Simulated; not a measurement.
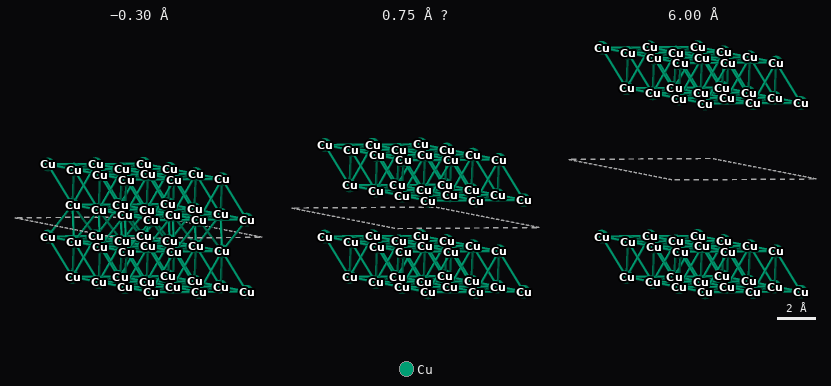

Energy scan for a crystal of Cu (P6_3/mmc), in which the crystal is pulled apart rigidly along the normal of the (0 0 1) plane of the conventional cell, at a cut between a plane of Cu below and one of Cu above, 2.10 Å apart. One cut stands in each cell, which starts 12.6 Å high; nothing is relaxed, and the dashed outline marks the cut. A ball-and-stick model of the layers on both sides of the cut, seen from the side, nearly along the cut plane.

All numbers below come from an electronic-structure code, DFT PBE, scalar-relativistic, plane waves, PAW. (plane-wave cutoff 420 eV; k-point mesh 26 × 26 × 5; occupations gaussian; smearing width 0.15 eV; no spin polarisation). Energies (free energies at the smearing named) are counted from the relaxed crystal.

```tsv
opening (Å)	ΔE per area (J/m²)
−0.30	0.723
−0.15	0.154
0.00	0.000
0.25	0.232
0.50	0.692
0.75	?
1.00	1.565
1.50	2.113
2.00	2.401
3.00	2.598
6.00	2.635
```

**Fill in the missing row.**

A straight line between the two neighbours gives 1.128 J/m². A cubic through the four nearest rows (0.25, 0.50, 1.00, 1.50) gives, with Lagrange weights, (−0.2000)(0.232) + (0.7500)(0.692) + (0.5000)(1.565) + (−0.0500)(2.113) = 1.149 J/m². The calculation gives 1.163 J/m², so the cubic is 0.014 J/m² too low and the straight line 0.035 J/m² too low, as the curve bends downwards here.

The whole profile:

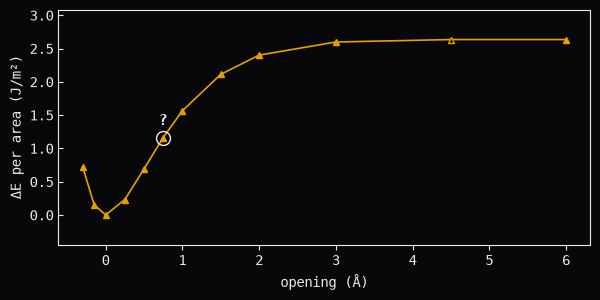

Timing: 11 of the runs behind this (PBE single point; inputs of 6 atoms) took 27 to 83 s of wall time each (median 57 s), on 2 threads of Arm Neoverse V1. Launch command: `dft run input.yaml --threads 2 --pin off --max-ram 5120MiB --backend cpu --events-out ev --progress --plain --runs-dir out`. The hosts were shared, so the times are rough. The program was a development build.
